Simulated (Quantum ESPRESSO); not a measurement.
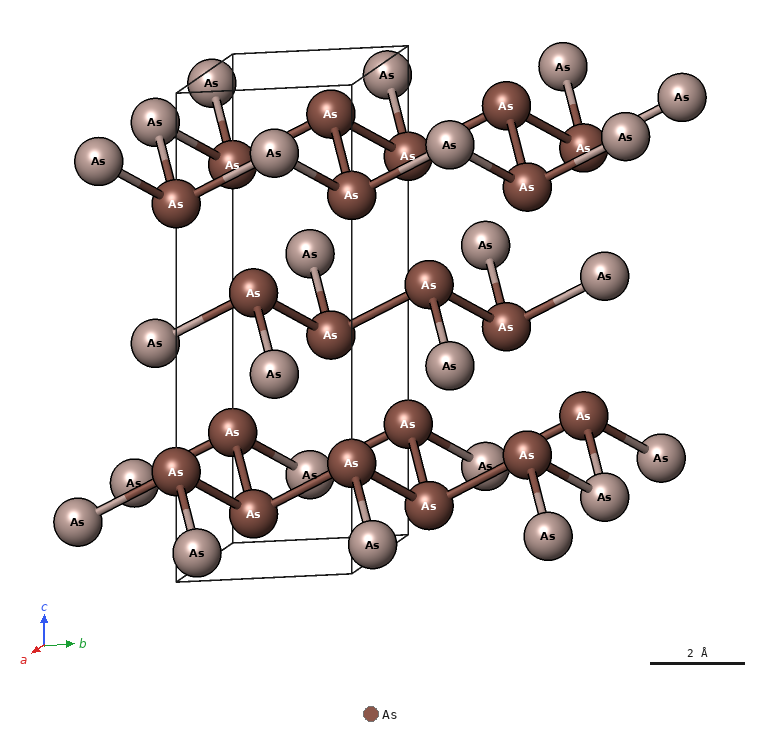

**Figure 1.** The input geometry (ball-and-stick view of the cell 3 times as large as that of the calculation, set on its symmetry axes, repeated 1 × 2 × 1, seen slightly off an axis; neighbours outside the cell are drawn fainter).

**Single-point calculation of As (part 1 of 2)**

The run: single-point calculation of As (2 atoms in the cell). Method and program: Kohn-Sham DFT of a periodic cell, LDA, GBRV 1.5 LDA, no spin polarisation (Quantum ESPRESSO 7.5).

The structure derives from an entry of the Crystallography Open Database. The volume is scaled by 1.06.

### The program's output
```
This program is part of the open-source Quantum ESPRESSO suite
     for quantum simulation of materials; please cite
         "P. Giannozzi et al., J. Phys.:Condens. Matter 21 395502 (2009);
         "P. Giannozzi et al., J. Phys.:Condens. Matter 29 465901 (2017);
         "P. Giannozzi et al., J. Chem. Phys. 152 154105 (2020);
          URL
     in publications or presentations arising from this work. More details at

     Message from routine setup:
     using ibrav=0 with symmetry is DISCOURAGED, use correct ibrav instead

     K-points division:     npool     =       2
     Subspace diagonalization in iterative solution of the eigenvalue problem:
     a serial algorithm will be used

     G-vector sticks info
     --------------------
     sticks:   dense  smooth     PW     G-vecs:    dense   smooth      PW
     Sum        1467     733    237                35489    12569    2273

     Using Slab Decomposition

     bravais-lattice index     =            0
     lattice parameter (alat)  =       7.9596  a.u.
     unit-cell volume          =     308.0252 (a.u.)^3
     number of atoms/cell      =            2
     number of atomic types    =            1
     number of electrons       =        10.00
     number of Kohn-Sham states=           10
     kinetic-energy cutoff     =      45.0000  Ry
     charge density cutoff     =     360.0000  Ry
     scf convergence threshold =      4.0E-10
     mixing beta               =       0.5000
     number of iterations used =            8  plain     mixing
     Exchange-correlation= SLA  PZ   NOGX NOGC
                           (   1   1   0   0   0   0   0)

     celldm(1)=   7.959565  celldm(2)=   0.000000  celldm(3)=   0.000000
     celldm(4)=   0.000000  celldm(5)=   0.000000  celldm(6)=   0.000000

     crystal axes: (cart. coord. in units of alat)
               a(1) = (   0.455289   0.262861   0.850656 )
               a(2) = (  -0.455289   0.262861   0.850656 )
               a(3) = (   0.000000  -0.525722   0.850656 )

     reciprocal axes: (cart. coord. in units 2 pi/alat)
               b(1) = (  1.098205  0.634049  0.391854 )
               b(2) = ( -1.098205  0.634049  0.391854 )
               b(3) = (  0.000000 -1.268098  0.391854 )

     PseudoPot. # 1 for As read from file:
     as_lda_v1.uspp.F.UPF
     Pseudo is Ultrasoft + core correction, Zval =  5.0
     Generated by new atomic code, or converted to UPF format
     Using radial grid of  875 points,  6 beta functions with:
                l(1) =   0
                l(2) =   0
                l(3) =   1
                l(4) =   1
                l(5) =   2
                l(6) =   2
     Q(r) pseudized with  8 coefficients,  rinner =    1.300   1.300   1.300
                                                       1.300   1.300

     atomic species   valence    mass     pseudopotential
     As                5.00    74.92160     As( 1.00)

     12 Sym. Ops., with inversion, found

   Cartesian axes

     site n.     atom                  positions (alat units)
         1        As     tau(   1) = (  -0.0000000   0.0000000   0.5767451  )
         2        As     tau(   2) = (  -0.0000000  -0.0000000   1.9752244  )

     number of k points=    85  Fermi-Dirac smearing, width (Ry)=  0.0037
                       cart. coord. in units 2pi/alat
        k(    1) = (   0.0000000   0.0000000   0.0000000), wk =   0.0027435
        k(    2) = (   0.0000000  -0.1408997   0.0435394), wk =   0.0164609
        k(    3) = (   0.0000000  -0.2817995   0.0870787), wk =   0.0164609
        k(    4) = (   0.0000000  -0.4226992   0.1306181), wk =   0.0164609
        k(    5) = (   0.0000000  -0.5635989   0.1741574), wk =   0.0164609
        k(    6) = (  -0.1220227  -0.0704499   0.0870787), wk =   0.0164609
        k(    7) = (  -0.1220227  -0.2113496   0.1306181), wk =   0.0329218
        k(    8) = (  -0.1220227  -0.3522493   0.1741574), wk =   0.0329218
        k(    9) = (  -0.1220227  -0.4931491   0.2176968), wk =   0.0329218
        k(   10) = (  -0.1220227   0.6340488  -0.1306181), wk =   0.0329218
        k(   11) = (  -0.1220227   0.4931491  -0.0870787), wk =   0.0329218
        k(   12) = (  -0.1220227   0.3522493  -0.0435394), wk =   0.0329218
        k(   13) = (  -0.1220227   0.2113496  -0.0000000), wk =   0.0164609
        k(   14) = (  -0.2440455  -0.1408997   0.1741574), wk =   0.0164609
        k(   15) = (  -0.2440455  -0.2817995   0.2176968), wk =   0.0329218
        k(   16) = (  -0.2440455  -0.4226992   0.2612361), wk =   0.0329218
        k(   17) = (  -0.2440455   0.7044986  -0.0870787), wk =   0.0329218
        k(   18) = (  -0.2440455   0.5635989  -0.0435394), wk =   0.0329218
        k(   19) = (  -0.2440455   0.4226992  -0.0000000), wk =   0.0164609
        k(   20) = (  -0.3660682  -0.2113496   0.2612361), wk =   0.0164609
        k(   21) = (  -0.3660682  -0.3522493   0.3047755), wk =   0.0329218
        k(   22) = (  -0.3660682   0.7749485  -0.0435394), wk =   0.0329218
        k(   23) = (  -0.3660682   0.6340488  -0.0000000), wk =   0.0164609
        k(   24) = (  -0.4880910  -0.2817995   0.3483149), wk =   0.0164609
        k(   25) = (  -0.4880910   0.8453984  -0.0000000), wk =   0.0164609
        k(   26) = (  -0.0000000  -0.0000000   0.1306181), wk =   0.0054870
        k(   27) = (  -0.0000000  -0.1408997   0.1741574), wk =   0.0164609
        k(   28) = (  -0.0000000  -0.2817995   0.2176968), wk =   0.0164609
        k(   29) = (  -0.0000000  -0.4226992   0.2612361), wk =   0.0164609
        k(   30) = (  -0.0000000   0.7044986  -0.0870787), wk =   0.0164609
        k(   31) = (  -0.0000000   0.5635989  -0.0435394), wk =   0.0164609
        k(   32) = (  -0.0000000   0.4226992  -0.0000000), wk =   0.0164609
        k(   33) = (  -0.0000000   0.2817995   0.0435394), wk =   0.0164609
        k(   34) = (  -0.1220227  -0.0704499   0.2176968), wk =   0.0164609
        k(   35) = (  -0.1220227  -0.2113496   0.2612361), wk =   0.0329218
        k(   36) = (  -0.1220227  -0.3522493   0.3047755), wk =   0.0329218
        k(   37) = (  -0.1220227   0.7749485  -0.0435394), wk =   0.0329218
        k(   38) = (  -0.1220227   0.6340488  -0.0000000), wk =   0.0329218
        k(   39) = (  -0.1220227   0.4931491   0.0435394), wk =   0.0329218
        k(   40) = (  -0.1220227   0.3522493   0.0870787), wk =   0.0329218
        k(   41) = (  -0.2440455  -0.1408997   0.3047755), wk =   0.0164609
        k(   42) = (  -0.2440455  -0.2817995   0.3483149), wk =   0.0329218
        k(   43) = (  -0.2440455   0.8453984   0.0000000), wk =   0.0329218
        k(   44) = (  -0.2440455   0.7044986   0.0435394), wk =   0.0329218
        k(   45) = (  -0.2440455   0.5635989   0.0870787), wk =   0.0329218
        k(   46) = (  -0.2440455   0.4226992   0.1306181), wk =   0.0329218
        k(   47) = (  -0.3660682  -0.2113496   0.3918542), wk =   0.0164609
        k(   48) = (  -0.3660682   0.9158482   0.0435394), wk =   0.0329218
        k(   49) = (  -0.3660682   0.7749485   0.0870787), wk =   0.0329218
        k(   50) = (  -0.3660682   0.6340488   0.1306181), wk =   0.0329218
        k(   51) = (  -0.3660682   0.4931491   0.1741574), wk =   0.0329218
        k(   52) = (   0.6101137   0.3522493  -0.3047755), wk =   0.0164609
        k(   53) = (   0.6101137   0.2113496  -0.2612361), wk =   0.0329218
        k(   54) = (   0.6101137   0.0704499  -0.2176968), wk =   0.0329218
        k(   55) = (   0.4880910   0.2817995  -0.2176968), wk =   0.0164609
        k(   56) = (   0.4880910   0.1408997  -0.1741574), wk =   0.0329218
        k(   57) = (   0.3660682   0.2113496  -0.1306181), wk =   0.0164609
        k(   58) = (  -0.0000000  -0.0000000   0.2612361), wk =   0.0054870
        k(   59) = (  -0.0000000  -0.1408997   0.3047755), wk =   0.0164609
        k(   60) = (  -0.0000000  -0.2817995   0.3483149), wk =   0.0164609
        k(   61) = (  -0.0000000   0.8453984  -0.0000000), wk =   0.0164609
        k(   62) = (  -0.0000000   0.7044986   0.0435394), wk =   0.0164609
        k(   63) = (  -0.0000000   0.5635989   0.0870787), wk =   0.0164609
        k(   64) = (  -0.1220227  -0.0704499   0.3483149), wk =   0.0164609
        k(   65) = (  -0.1220227  -0.2113496   0.3918542), wk =   0.0329218
        k(   66) = (  -0.1220227   0.9158482   0.0435394), wk =   0.0329218
        k(   67) = (  -0.1220227   0.7749485   0.0870787), wk =   0.0329218
        k(   68) = (  -0.1220227   0.6340488   0.1306181), wk =   0.0329218
        k(   69) = (  -0.2440455  -0.1408997   0.4353936), wk =   0.0164609
        k(   70) = (  -0.2440455   0.9862981   0.0870787), wk =   0.0329218
        k(   71) = (  -0.2440455   0.8453984   0.1306181), wk =   0.0329218
        k(   72) = (  -0.2440455   0.7044986   0.1741574), wk =   0.0329218
        k(   73) = (   0.7321365   0.4226992  -0.2612361), wk =   0.0164609
        k(   74) = (   0.7321365   0.2817995  -0.2176968), wk =   0.0329218
        k(   75) = (   0.6101137   0.3522493  -0.1741574), wk =   0.0164609
        k(   76) = (  -0.0000000   0.0000000   0.3918542), wk =   0.0054870
        k(   77) = (  -0.0000000  -0.1408997   0.4353936), wk =   0.0164609
        k(   78) = (  -0.0000000   0.9862981   0.0870787), wk =   0.0164609
        k(   79) = (  -0.0000000   0.8453984   0.1306181), wk =   0.0164609
        k(   80) = (  -0.1220227  -0.0704499   0.4789329), wk =   0.0164609
        k(   81) = (  -0.1220227   1.0567480   0.1306181), wk =   0.0329218
        k(   82) = (  -0.1220227   0.9158482   0.1741574), wk =   0.0329218
        k(   83) = (   0.8541592   0.4931491  -0.2176968), wk =   0.0164609
        k(   84) = (  -0.0000000  -0.0000000   0.5224723), wk =   0.0054870
        k(   85) = (  -0.0000000   1.1271978   0.1741574), wk =   0.0164609

     Dense  grid:    35489 G-vectors     FFT dimensions: (  50,  50,  50)

     Smooth grid:    12569 G-vectors     FFT dimensions: (  36,  36,  36)

     Initial potential from superposition of free atoms

     starting charge       9.9996, renormalised to      10.0000
     Starting wfcs are    8 randomized atomic wfcs +    2 random wfcs

     Self-consistent Calculation

     iteration #  1     ecut=    45.00 Ry     beta= 0.50
     Davidson diagonalization with overlap
     ethr =  1.00E-02,  avg # of iterations =  6.6

     Threshold (ethr) on eigenvalues was too large:
     Diagonalizing with lowered threshold

     Davidson diagonalization with overlap
     ethr =  1.07E-04,  avg # of iterations =  3.9

     total energy              =     -79.60678129 Ry
     estimated scf accuracy    <       0.01059433 Ry

     iteration #  2     ecut=    45.00 Ry     beta= 0.50
     Davidson diagonalization with overlap
     ethr =  1.06E-04,  avg # of iterations =  1.0

     total energy              =     -79.60650003 Ry
     estimated scf accuracy    <       0.00218273 Ry

     iteration #  3     ecut=    45.00 Ry     beta= 0.50
     Davidson diagonalization with overlap
     ethr =  2.18E-05,  avg # of iterations =  1.9

     total energy              =     -79.60661967 Ry
     estimated scf accuracy    <       0.00001037 Ry

     iteration #  4     ecut=    45.00 Ry     beta= 0.50
     Davidson diagonalization with overlap
     c_bands:  1 eigenvalues not converged
     ethr =  1.04E-07,  avg # of iterations =  7.6

     total energy              =     -79.60668336 Ry
     estimated scf accuracy    <       0.00000174 Ry

     iteration #  5     ecut=    45.00 Ry     beta= 0.50
     Davidson diagonalization with overlap
     ethr =  1.74E-08,  avg # of iterations =  3.2

     total energy              =     -79.60668382 Ry
     estimated scf accuracy    <       0.00000013 Ry

     iteration #  6     ecut=    45.00 Ry     beta= 0.50
     Davidson diagonalization with overlap
     ethr =  1.34E-09,  avg # of iterations =  4.0

     total energy              =     -79.60668391 Ry
     estimated scf accuracy    <          7.5E-09 Ry

     iteration #  7     ecut=    45.00 Ry     beta= 0.50
     Davidson diagonalization with overlap
     ethr =  7.53E-11,  avg # of iterations =  4.1

     End of self-consistent calculation

          k = 0.0000 0.0000 0.0000 (  1581 PWs)   bands (ev):

    -8.0384   0.3495   4.2659   4.6485   4.6485   8.1084   9.3368   9.3369
    13.4987  13.4987

          k = 0.0000-0.1409 0.0435 (  1581 PWs)   bands (ev):

    -7.8833  -0.1185   4.2603   4.5326   4.5997   8.3364   9.0237   9.2237
    12.6023  13.2694

          k = 0.0000-0.2818 0.0871 (  1572 PWs)   bands (ev):

    -7.4233  -1.2780   3.9880   4.2758   4.9618   7.8415   8.6298   8.8178
    12.4740  13.1385

          k = 0.0000-0.4227 0.1306 (  1569 PWs)   bands (ev):

    -6.6817  -2.7006   3.8717   4.0305   5.4220   7.0290   7.8006   8.3224
    13.3424  14.3632

          k = 0.0000-0.5636 0.1742 (  1567 PWs)   bands (ev):

    -5.7688  -4.0099   3.8904   3.8925   5.8973   6.3959   7.1161   8.0159
    14.6668  16.2471

          k =-0.1220-0.0704 0.0871 (  1587 PWs)   bands (ev):

    -7.8510  -0.2185   3.9123   4.3204   5.2066   8.1647   8.6523   9.6546
    12.6098  13.4977

          k =-0.1220-0.2113 0.1306 (  1575 PWs)   bands (ev):

    -7.5135  -0.9985   3.4816   3.9609   5.5695   7.6459   8.9208   9.5465
    11.9978  13.6663

          k =-0.1220-0.3522 0.1742 (  1571 PWs)   bands (ev):

    -6.8856  -2.2095   3.2677   3.5271   5.5250   7.4626   8.8340   9.0103
    12.2044  14.5023

          k =-0.1220-0.4931 0.2177 (  1568 PWs)   bands (ev):

    -6.0193  -3.5290   3.0899   3.4422   5.3486   7.3884   7.9538   8.8878
    13.7550  15.6461

          k =-0.1220 0.6340-0.1306 (  1563 PWs)   bands (ev):

    -5.4135  -4.2791   2.8972   3.7826   5.2841   7.2505   7.3046   9.0243
    14.6218  15.9615

          k =-0.1220 0.4931-0.0871 (  1573 PWs)   bands (ev):

    -6.2115  -3.2642   2.9341   4.1810   5.2658   7.0285   7.3981   9.3094
    13.2282  14.7360

          k =-0.1220 0.3522-0.0435 (  1569 PWs)   bands (ev):

    -7.0388  -1.9285   3.2450   4.4438   5.0519   7.3594   7.9553   9.4939
    12.1593  13.7632

          k =-0.1220 0.2113-0.0000 (  1577 PWs)   bands (ev):

    -7.6089  -0.7634   3.8193   4.5497   4.6846   8.1452   8.5263   9.3650
    11.9734  13.2870

          k =-0.2440-0.1409 0.1742 (  1578 PWs)   bands (ev):

    -7.3070  -1.2322   2.8930   3.6545   5.0827   8.1862   8.7399  10.3330
    12.2706  14.4721

          k =-0.2440-0.2818 0.2177 (  1573 PWs)   bands (ev):

    -6.8156  -1.9763   2.4466   3.1957   4.4568   8.9402   9.1476  10.1847
    11.8084  15.5987

          k =-0.2440-0.4227 0.2612 (  1577 PWs)   bands (ev):

    -6.0729  -3.0459   2.0018   2.9776   4.1897   9.2258   9.3877  10.0397
    11.8098  16.6646

          k =-0.2440 0.7045-0.0871 (  1569 PWs)   bands (ev):
```

Timing: the LDA single point behind this (2 atoms in its input) took 13 s on 2 MPI ranks of Arm Neoverse V2. Command: `OMP_NUM_THREADS=1 mpirun -n 2 pw.x -nk 2 -in pw.in > pw.out`. The host was shared, so the time is rough.
